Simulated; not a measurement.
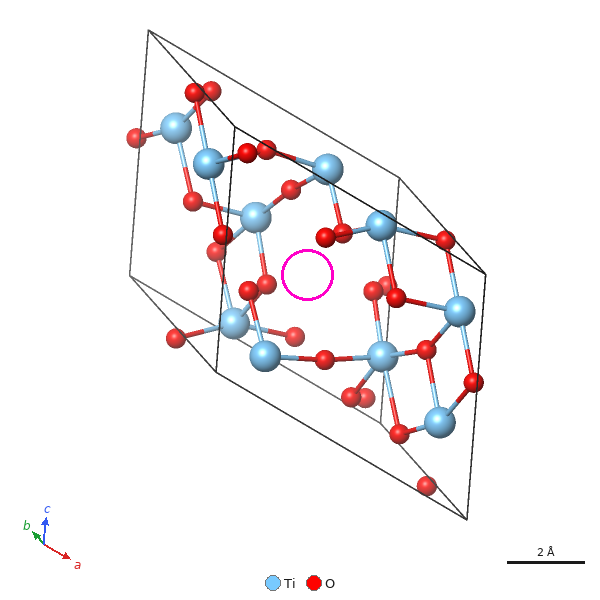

This ball-and-stick model is shown from a general direction. The parallelepiped is the supercell. The host is TiO2, in a cell of 30 sites, and the cell carries a charge of -1. A ring marks the defect's site.

Question: Spot the defect.

Answer: A titanium vacancy. Around the empty site lie four O at about 2.0 Å.

Method used: unnamed code, DFT PBEsol, scalar-relativistic, plane waves, PAW. It ran with plane-wave cutoff 420 eV, a 2×2×2 k-point grid, Gaussian smearing of 0.02 eV, collinear spins.

Question: Is there a net spin in the supercell?

Answer: Yes, a net moment of 3.0 μB per cell in this solution, though bands are partly filled on the k-mesh, so it needn't be a moment of the defect.

The atoms were relaxed in the host's cell with DFT PBEsol, scalar-relativistic, plane waves, PAW.

The PBEsol relaxation behind this (29 atoms in its input) took 83 s of wall time on 8 threads of Arm Neoverse V2, with a peak memory of 1.8 GiB. The machine was shared with other jobs. The program was a development build.
